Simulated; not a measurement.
Take the following structure.

```cif
data_structure
_symmetry_space_group_name_H-M 'R -3 m :H'
_symmetry_Int_Tables_number 166
_cell_length_a 3.2157
_cell_length_b 3.2157
_cell_length_c 18.8593
_cell_angle_alpha 90.000
_cell_angle_beta 90.000
_cell_angle_gamma 120.000
_cell_volume 168.89
loop_
_atom_site_label
_atom_site_type_symbol
_atom_site_symmetry_multiplicity
_atom_site_Wyckoff_symbol
_atom_site_fract_x
_atom_site_fract_y
_atom_site_fract_z
_atom_site_occupancy
Mo1 Mo 3 a 0.00000 0.00000 0.00000 1
S1 S 6 c 0.66667 0.33333 0.08242 1
```

Question: What crystal do these data define?

Answer: The stoichiometry is MoS$_{2}$. Its lattice is rhombohedral (trigonal R), its space group R-3m (No. 166). Type of structure: cadmium chloride (CdCl₂) type. In the cell are 3 Mo, 6 S, which makes 3 formula units. The polyhedra are MoS6 octahedra; they share edges. Mo is linked to six S in a distorted octahedral arrangement at 2.42 Å. The coordination shell of S holds three Mo in a trigonal pyramidal arrangement at 2.42 Å. Some metal-metal contacts may not be counted. The contacts within bonding distance build MoS2 layers parallel to (001).

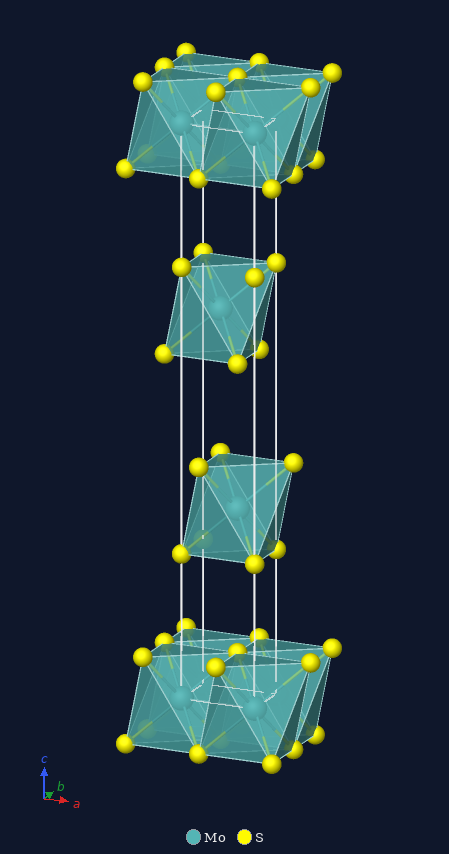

An orthographic polyhedral view of the structure, slightly off an axis. Atoms at the boundary of the conventional unit cell (the box) are drawn once for each face, edge or corner they touch. A few atoms beyond the faces are included.

The structure was taken from a structure as deposited in the Crystallography Open Database. Earlier steps of the study may have refined or changed the cell and positions. The program was used for an electronic-structure calculation on it.

Run time: a run of the r2SCAN single point behind this (3 atoms in its input) needed 3.6 min (wall time) on one thread of Intel Xeon Platinum 8259CL (Skylake/Cascade Lake), with a peak memory of 1.8 GiB. Command: `dft run input.yaml --threads 1 --pin off --max-ram 2560MiB --backend cpu --events-out ev --progress --plain --runs-dir out`. The host was shared, so the time is rough. The program was a development build.
